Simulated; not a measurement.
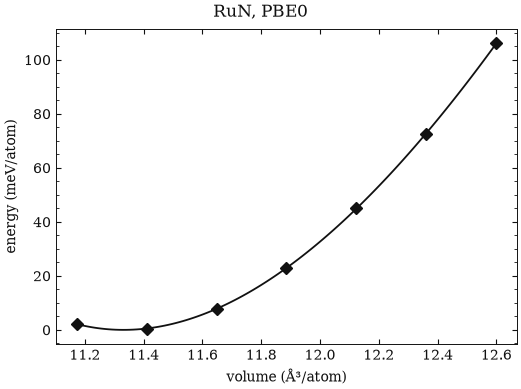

The figure shows the energy against volume for RuN, space group F-43m (No. 216).

Cell as given: a = 3.227 Å, b = 3.227 Å, c = 3.227 Å, α = 60.00°, β = 60.00°, γ = 60.00°; 2 atoms.

Calculation: plane-wave DFT, no spin polarisation; energies at scaled volumes of the given cell, shape and fractions fixed, counted from the fit's minimum, third-order Birch-Murnaghan fit. Level: PBE0.

k mesh 6×6×6; occupations Fermi–Dirac; smearing width 0.05 eV; potentials built-in PAW; wave cutoff 420 eV; density cutoff 1680 eV.

**How stiff is the solid, and where is its volume at rest?**

A third-order Birch–Murnaghan fit gives V0 = 11.33 Å³/atom, B0 = 299 GPa and B′ = 5.3.

Cost: the PBE0 equation of state behind this (2 atoms in its input) needed 2.5 min of wall time on 2 threads of Arm Neoverse V1. The host was shared, so the time is rough. The program was a development build.
